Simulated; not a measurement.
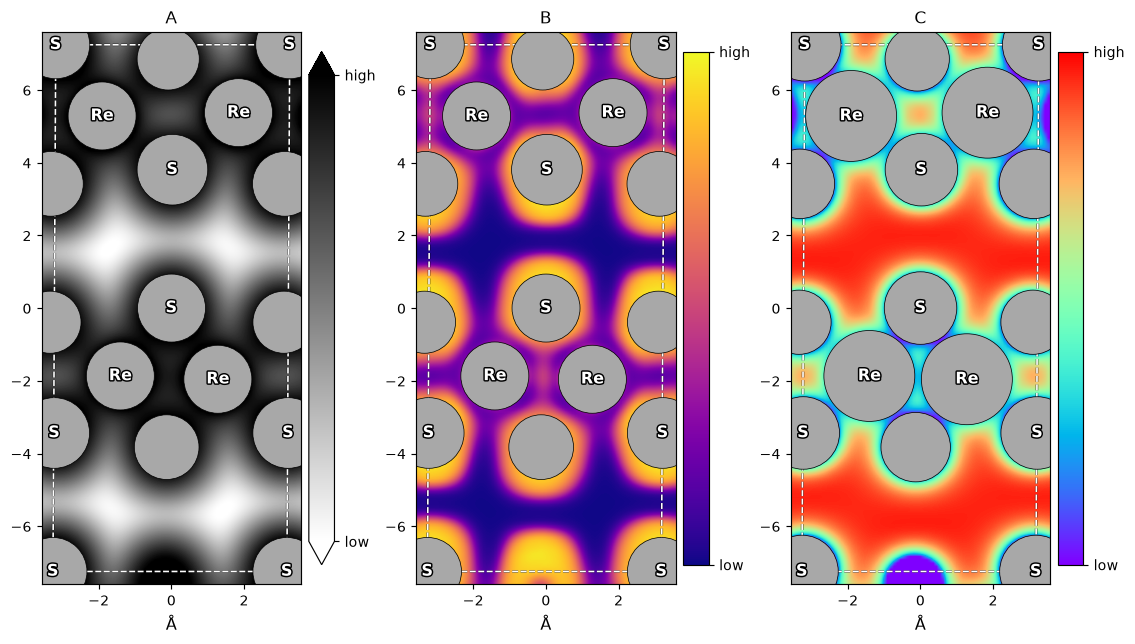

ReS₂: 3 fields on the (101) plane of the calculation cell, with unlabelled colour scales. Grey discs cover the atomic cores.

Space group P-1; a structure from a database of computed crystals, not necessarily the ambient phase; computed without spin polarisation.

All numbers below come from DFT PBEsol, scalar-relativistic, plane waves, PAW.

> Match the panels to the quantities (electron localisation function, electrostatic potential energy of an electron and valence pseudo-density).

Panel A: valence pseudo-density. Panel B: electron localisation function. Panel C: electrostatic potential energy of an electron (low next to the atoms, rising into the space between them). From the grid: Re–Re (2.69 Å): ρ is about 0.52 e/Å³ halfway; the ELF is about 0.45 at the midpoint.

Timing: a run of the PBEsol cell relaxation behind this (24 atoms in its input) took 6.7 min of wall time on 8 threads of Intel Xeon at 2.5 GHz (Skylake/Cascade Lake), with a peak memory of 3.6 GiB. The host was shared, so the time is rough. The program was a development build.
